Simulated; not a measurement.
## Ir: 7 runs along one coordinate

System: Ir (2 atoms in the cell).
Method: DFT PBE, scalar-relativistic, plane waves, PAW, no spin polarisation.

The 7 runs differ only in the geometry, by a shift of atoms along one path in a fixed cell. The shift s is measured from run 4: Ir1 moves along the Cartesian direction (−0.41, −0.41, −0.82), and Ir2 with it in fixed proportion. The structure derives from an entry of the Crystallography Open Database.

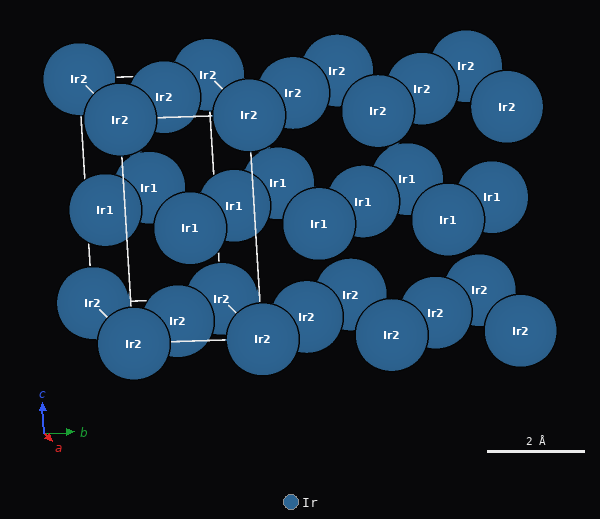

Figure 1. The structure of run 4 (spheres-only view of the cell 2 times as large as that of the calculation, set on its symmetry axes, repeated 1 × 3 × 1, seen slightly off an axis; atoms are numbered from 1 in the order of the input). An atom can appear more than once, as a periodic image.

**Input of run 4**
```yaml
crystal:
  lattice:
    - [0.0, -1.9197, -1.9197]
    - [-1.9197, 0.0, -1.9197]
    - [1.9197, 1.9197, -3.8394]
  atoms:
    - { symbol: Ir, position: [0.5159509227, 0.5159509227, 0.4999963038] }
    - { symbol: Ir, position: [-0.0159509227, -0.0159509227, 3.6962e-06] }
basis:
  ecutwfc: 420
kpoints:
  mp_grid: { grid: [24, 24, 20] }
hamiltonian:
  xc: pbe
scf:
  occupations: { method: gaussian, width: 0.15 }
output:
  forces: true
  stress: true
  eigenvalues: true
```

Command:
```bash
dft run input.yaml --threads 2 --pin off --max-ram 5120MiB --backend cpu --events-out ev --progress --plain --runs-dir out
```

Run 2 differs from it as follows:
```diff
-    - { symbol: Ir, position: [0.5159509227, 0.5159509227, 0.4999963038] }
-    - { symbol: Ir, position: [-0.0159509227, -0.0159509227, 3.6962e-06] }
+    - { symbol: Ir, position: [0.4680981546, 0.4680981546, 0.5000073925] }
+    - { symbol: Ir, position: [0.0319018454, 0.0319018454, -7.3925e-06] }
```

**Results, with one run withheld**

| run | shift s of Ir1 (Å) | free energy per atom, from the lowest run given (meV) | pressure (GPa) | force along the path (eV/Å) |
| --- | --- | --- | --- | --- |
| 1 | −0.3750 | 333.83 | 21.67 | 3.483 |
| 2 | −0.2250 | ? | ? | ? |
| 3 | −0.0375 | 0.00 | 9.31 | −0.714 |
| 4 | 0.0000 | 20.00 | 10.04 | −1.416 |
| 5 | 0.0375 | 52.86 | 11.23 | −2.081 |
| 6 | 0.1125 | 151.14 | 14.79 | −3.033 |
| 7 | 0.1500 | 209.83 | 16.97 | −3.200 |

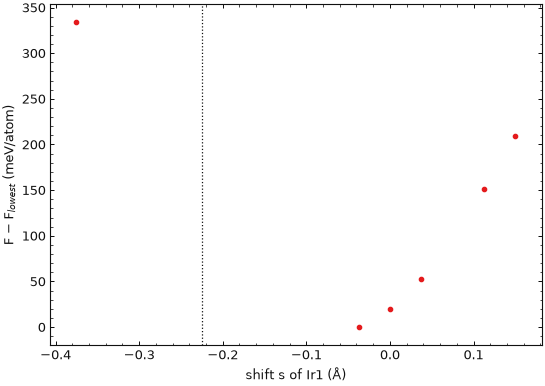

Figure 2. Free energy per atom of the runs given; the dotted line marks run 2.

What should run 2 give?

A cubic polynomial in the coordinate, fitted to the 6 runs given, misses them by at most 2.06 meV per atom. With x = s + 0.0188, it reads F = 8.6496 + 592.28 x + 3794.1 x² − 1212.2 x³ (meV per atom). At run 2 it gives 58.47 meV per atom, and the run itself gives 97.48. The slope of the fit gives a force −dF/ds of 2.254 eV/Å along the path (summed over the atoms that move), and the printed forces give 2.654 eV/Å. The fit has its minimum at s = −0.0941 Å. The fit misses that run by 39.01 meV per atom.

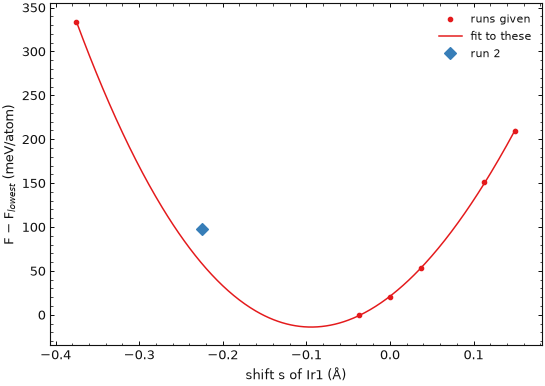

Figure 3. The fit and the withheld run.

**Output, shortened to warnings, some set-up lines, iterations and results (run 2)**
```
Basis set: ecut = 420 eV, 555 PW (Γ), exchange–correlation on 40×40×64 points (8 copies of the dense FFT grid, shifted against one another)
Symmetry: 4 space group operations
k-points: 3014 of 11520
Initial density: superposition of atomic densities (neutral atoms: chi_scale 0, normalization atom), corrected by the library's trained network
[...]
SCF iter   1: F=—  HF=-23870.398031 eV  |F-HF|=—  |Δ(HF+E_count)|=         —  Δρ=6.28e-3  dr2=2.56e-3  ethr=1.77e-3  ⟨swp⟩=4.4  Hψ=237444  notcnv=0
SCF iter   2: F=—  HF=-23870.400692 eV  |F-HF|=—  |Δ(HF+E_count)|=   2.66e-3  Δρ=3.61e-3  dr2=8.69e-4  ethr=7.52e-6  ⟨swp⟩=2.0  Hψ=112478  notcnv=0
SCF iter   3: F=—  HF=-23870.401548 eV  |F-HF|=—  |Δ(HF+E_count)|=   8.56e-4  Δρ=2.09e-4  dr2=1.19e-5  ethr=2.56e-6  ⟨swp⟩=2.0  Hψ=89102  notcnv=0
SCF iter   4: F=—  HF=-23870.401545 eV  |F-HF|=—  |Δ(HF+E_count)|=   3.81e-6  Δρ=1.18e-4  dr2=1.08e-5  ethr=3.50e-8  ⟨swp⟩=2.2  Hψ=99742  notcnv=0
SCF iter   5: F=—  HF=-23870.401542 eV  |F-HF|=—  |Δ(HF+E_count)|=   2.39e-6  Δρ=3.85e-5  dr2=5.60e-7  ethr=3.17e-8  ⟨swp⟩=2.0  Hψ=88939  notcnv=0
SCF iter   6: F=-23870.401542 eV  HF=-23870.401542 eV  |F-HF|=4.29e-8  |Δ(HF+E_count)|=   8.03e-8  Δρ=1.15e-5  dr2=5.82e-8  ethr=2.94e-10  ⟨swp⟩=4.4  Hψ=212247  notcnv=0
SCF 1 converged in 6 iterations: F = -23870.401542 eV  dr2 = 5.82e-8
SCF converged after 6 iterations
Free energy (F): -23870.401542 eV
Harris-Foulkes:  -23870.401542 eV  (|F-HF|=4.29e-8)
Internal energy: -23870.377409 eV  (E = F + TS)
E sigma→0 (E₀):  -23870.389475 eV
Entropy (-TS):   -0.024133 eV (-12.067 meV/atom)
Fermi energy:    25.842126 eV
--- Per-component energies (eV) ---
  E_band       = -164.816253
  E_kinetic    = 1247.755254
  E_local      = -2135.317102  (includes V_loc(G=0)·N_el)
  E_nonlocal   = 145.473735
  E_hartree    = 821.209107
  E_xc         = -536.647180
  E_vxc        = -601.162021  (∫ρ·V_xc dr)
  E_paw        = -18447.010687  (= ΣΔE_a)
  E_vpaw       = -463.983228  (= ΣTr[D̂ρ^β])
  E_aug_tail   = 0.000122  (compensation charges beyond the density's cutoff)
  E_ewald      = -4965.840657
  E_smearing   = -0.024133  (= −TS)
  E_closure    = 0.000000  (closes the sum)
  Σ components = -23870.401542   (vs F -23870.401542, Δ=0.00e0)
--- Forces (eV/Å), atoms counted from 1 ---
  atom   1  Ir    -0.65132774    -0.65132774    -0.97357005
  atom   2  Ir     0.65132774     0.65132774     0.97357005
  max |Σ_I F_I| component: 0.00e0 eV/Å
--- Stress (GPa, compression-positive) ---
       14.672073       6.045764      -0.276699
        6.045764      14.672073      -0.276699
       -0.276707      -0.276707       9.178009
  P = ⅓ Tr σ = 12.8407 GPa (128.407 kbar)
```

Notes: Spin–orbit coupling is left out, which matters for Ir.

Time and hardware: 7 timed runs behind this (PBE single point; inputs of 2 atoms) took 32 to 39 s of wall time each (median 34 s), on 2 threads of Intel Xeon at 2.7 GHz. The hosts were shared with other jobs. The program was a development build.
